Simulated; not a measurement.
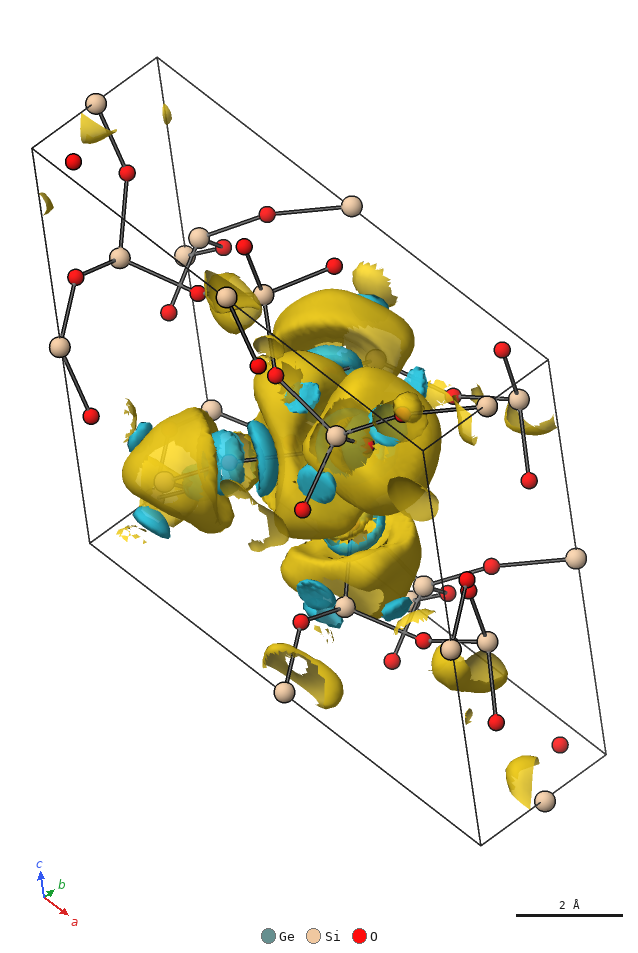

Ge on a silicon site in SiO2 (48-site supercell, charge −1 at the neutral defect's positions). Change of density from the neutral defect, for each electron added, positive where density is gained: yellow surfaces at +0.004 and cyan ones at −0.004 1/Å³, in the supercell (defect at the centre) seen slightly off an axis (the regions close to the nuclei are left out). Cores are masked to 0.8 Å (Ge), 0.8 Å (Si) and 0.6 Å (O).

Host space group P4_32_12; k mesh 2×2×2, Gaussian smearing of 0.05 eV; spin-polarised; the charge is compensated by a uniform background, with no correction for the cell's size. The defect started at one place with small seeded moments; other sites and spin states weren't tried.

Level of theory: DFT PBE, scalar-relativistic, plane waves, PAW.

In a PAW calculation such maps are meaningful between the atoms, not at the nuclei.

### Does the defect hold the charge?

The map is the change of the whole density, so it holds the host's screening as well as the carrier: about 30 % of it stands above the even share that like atoms far from the site hold, and about 35 % lies on the five atoms within 1.8 Å of the site, out of 48. The largest shares are on four O atoms 1.8 Å from the site (30 % together) and the Ge atom at the site (under 10 %).
Shares are sums over atomic cells sized by the Bader volumes.
The moment goes from 0.0 to 0.1 μB; a value that isn't whole means levels partly filled under the smearing.
The charged cell has no gap at its Fermi level and the moment changes by less than the charge: the charge is exchanged largely with partly filled bands or levels, so in this small cell it isn't a clean charge state of the defect, whatever the isolated defect does.

Time and hardware: 4 timed runs behind this (inputs of 48 atoms) needed 3.6 s to 2.5 min of wall time each, on 4 threads of AMD EPYC 9R45 (Zen 5). Launch command: `dft run input.yaml --threads 4 --pin off --max-ram 10240MiB --backend cpu --events-out ev --progress --plain --runs-dir out`. The machines were shared with other jobs. The program was a development build.
